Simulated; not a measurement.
Cell and atoms:

```
CELL_PARAMETERS angstrom
5.76850 0.00000 0.00000
0.00000 5.76850 0.00000
0.00000 0.00000 5.76850
ATOMIC_POSITIONS crystal
Ge 0.50000 0.00000 0.50000
Ge 0.25000 0.25000 0.25000
Ge 0.50000 0.50000 0.00000
Ge 0.25000 0.75000 0.75000
Ge 0.00000 0.00000 0.00000
Ge 0.75000 0.25000 0.75000
Ge 0.00000 0.50000 0.50000
Ge 0.75000 0.75000 0.25000
```

Question: What does this file describe?

Answer: The element is germanium. Space group Fd-3m (No. 227), lattice face-centred cubic. Type of structure: diamond. The cell holds eight atoms. The Ge atoms are each bonded to four Ge in a tetrahedral arrangement at 2.50 Å. The bonds build a three-dimensional framework.

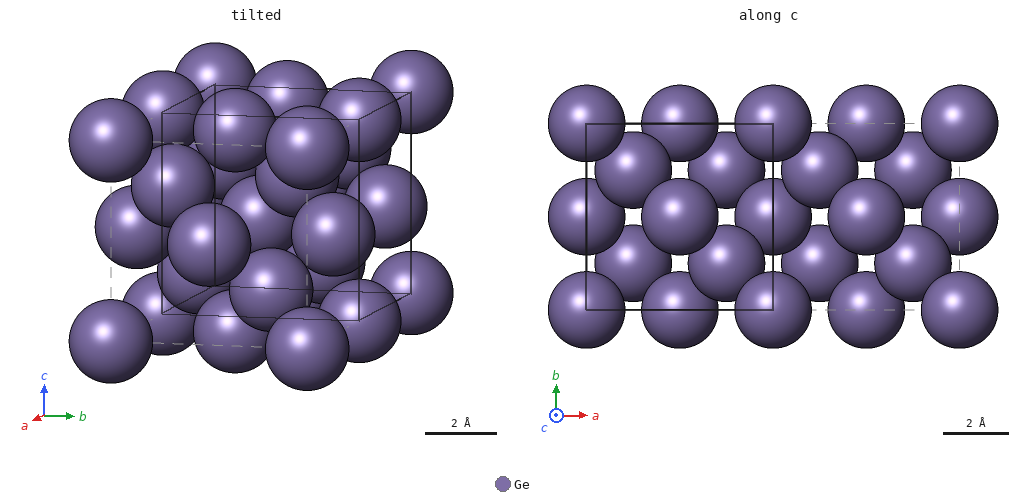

Space-filling model, viewed slightly off an axis and along the c axis. Shown are 2×1×1 repeats of the conventional unit cell, one of them outlined in solid lines.

It goes back to a measured structure from the Crystallography Open Database. The cell was then strained or its atoms displaced on purpose. The program was used for an electronic-structure calculation on it.

Timing: the run behind this (2 atoms in its input) took 29 s (wall time) on one thread of Arm Neoverse V1, with a peak memory of 0.38 GiB. The command was `dft run input.yaml --threads 1 --pin off --max-ram 3072MiB --backend cpu --events-out ev --progress --plain --runs-dir out`. The host was shared, so the time is rough. The program was a development build.
